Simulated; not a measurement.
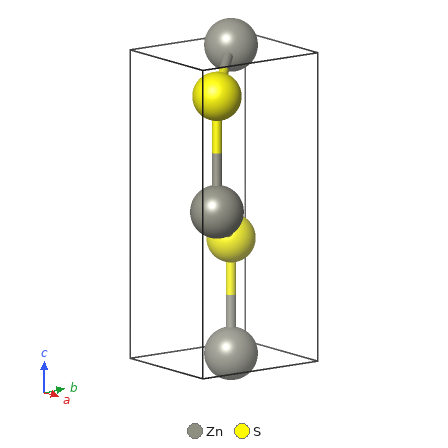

System: ZnS, space group P6_3mc (No. 186). The picture shows the cell.

Starting cell:
```
CELL_PARAMETERS angstrom
3.78214 0.00000 0.00000
-1.89107 3.27543 0.00000
0.00000 0.00000 6.20757
ATOMIC_POSITIONS crystal
Zn 0.33333 0.66667 0.00041
Zn 0.66667 0.33333 0.50041
S 0.33333 0.66667 0.37459
S 0.66667 0.33333 0.87459
```

Method: Born effective charges by linear response at the zone centre, in units of the proton charge, Cartesian axes of the given cell; DFT, PBEsol, plane waves, PAW. Level: PBEsol, no spin polarisation.

```json
{"setting": "periodic directions", "value": "3"}
{"setting": "potentials", "value": "PAW"}
{"setting": "wave cutoff", "value": "420 eV"}
{"setting": "k mesh", "value": "6×6×4"}
```

Describe the result: the mean Born effective charge of each atom. The cases: Zn 1; Zn 2; S 1; S 2.

All are equal in size, 1.92 e, and the charges add up to 0.00 e. The diagonal components of each atom differ by at most 0.11 e.

```csv
atom,mean Born effective charge (e),Born charge xx (e),Born charge zz (e)
Zn 1,1.92,1.886,1.992
Zn 2,1.92,1.886,1.992
S 1,-1.92,-1.886,-1.992
S 2,-1.92,-1.886,-1.992
```

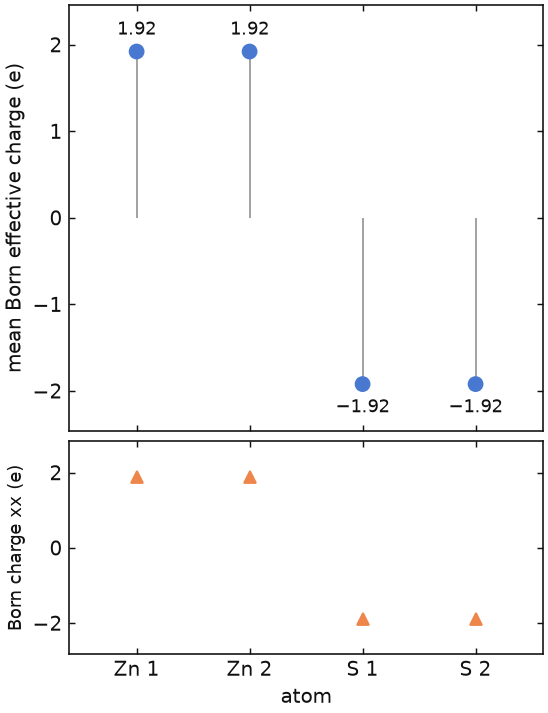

Caveats: response not fully shown to be converged on the k mesh.

The PBEsol phonon run behind this took 89 s on 2 threads of AMD EPYC 7R13 (Zen 3), with a peak memory of 0.88 GiB. Launch command: `dft run input.yaml --threads 2 --pin off --max-ram 29491MiB --backend cpu --events-out ev --progress --plain --runs-dir out`. The host was shared, so the time is rough. The program was a development build.
